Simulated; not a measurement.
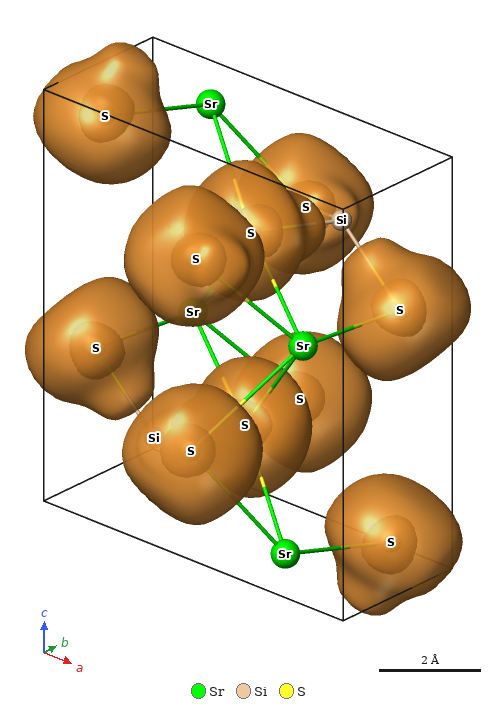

*Sr₂SiS₄. Isosurface of the ELF at 0.7 (orange), seen slightly off an axis. Only the valence region is drawn (cores and ρ < 0.01 e/Å³ removed). Sticks mark near contacts.*

Space group P2₁/m; a cell that goes back to a database of computed crystals (as listed there, or changed since), not necessarily the ambient phase; started from the database structure prototype, which need not be the ambient phase.

Theory: DFT, PBE0, plane waves, PAW.

In a PAW calculation such maps are meaningful between the atoms, not at the nuclei.

Describe the localisation domains.

At this value the surface marks out eight regions on S in which the atom's valence shell and bonds are merged, counted in one cell of 14 atoms. Regions shared between cells count once. Profiles from the grid: Si–S (2.12 Å): the ELF peaks at about 0.90 between the atoms. Sr–S (2.95 Å): the ELF peaks at about 0.90 in the valence shell of S, 0.9 Å from its nucleus, and drops to about 0.10 between the two atoms (a closed-shell, largely ionic contact).

The PBE0 single point behind this (14 atoms in its input) took 42 s of wall time on one NVIDIA H100 GPU, with 2 threads of AMD EPYC 7R13 (Zen 3). The host was shared with other jobs. The program was a development build.
